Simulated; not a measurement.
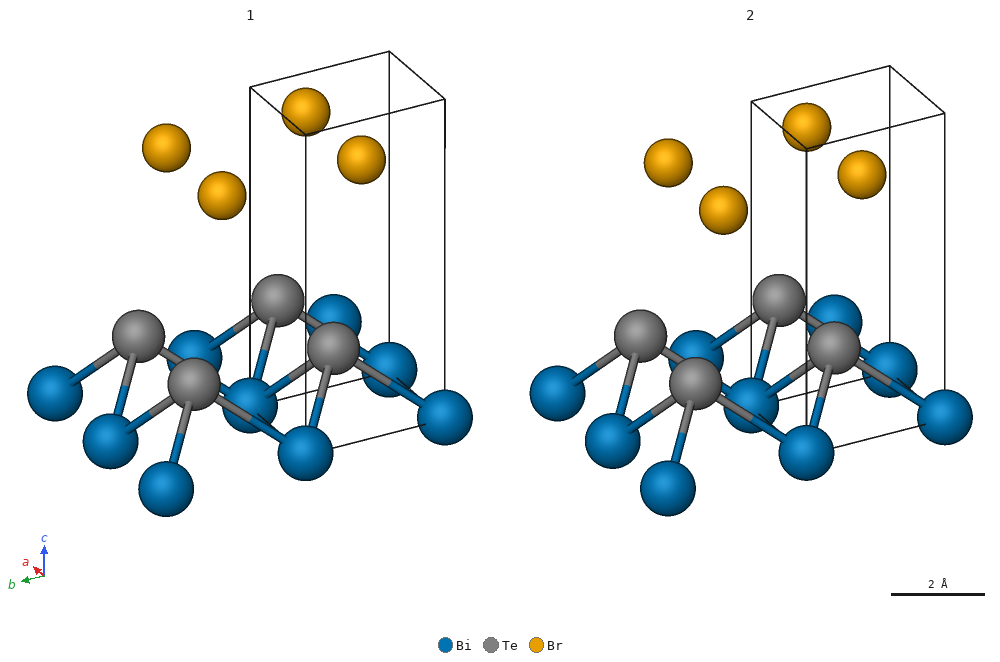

Two geometries of crystalline BiTeBr (set up in P3m1): one is the relaxed structure, the other was perturbed away from it. Style: ball-and-stick. Shown: the cell of the calculation, repeated 2 × 2 × 1 with one cell outlined, from a free direction.

Method: DFT r2SCAN, scalar-relativistic, plane waves, PAW. Set-up: plane-wave cutoff 500 eV; k-point mesh 6 × 6 × 4; occupations gaussian; smearing width 0.02 eV; no spin polarisation.

### Which one is perturbed?

Structure 1 is the perturbed one. The volume is changed by +6.0 %. The cell's shape and the atoms are relaxed at that volume. The energy rises by 3.5 meV per atom. Pressure: 0.0 GPa before, −0.5 GPa after. The volume changes by +6.0 %, with a = b 4.319 → 4.347 Å (+0.7 %), c 6.838 → 7.155 Å (+4.6 %). The atom that moves furthest relative to the cell is the Br atom (0.097 Å along +c). By element the largest moves are Br 0.097 Å, Te 0.091 Å, Bi 0.006 Å. Near-neighbour distances before and after: Bi–Te 3.033 → 3.043 Å. The space group stays P3m1 (No. 156).

Limits of the set-up: without a dispersion correction the spacing of layers or molecules that only dispersion holds together is unreliable.

Wall times with 3 atoms in the input: r2SCAN fixed-volume relaxation, 2.3 min; r2SCAN single point, 2.7 min. They ran on one thread of Intel Xeon at 2.5 GHz (Skylake/Cascade Lake). The times give a sense of scale, and aren't a controlled comparison. The hosts were shared, so the times are rough. The program was a development build.
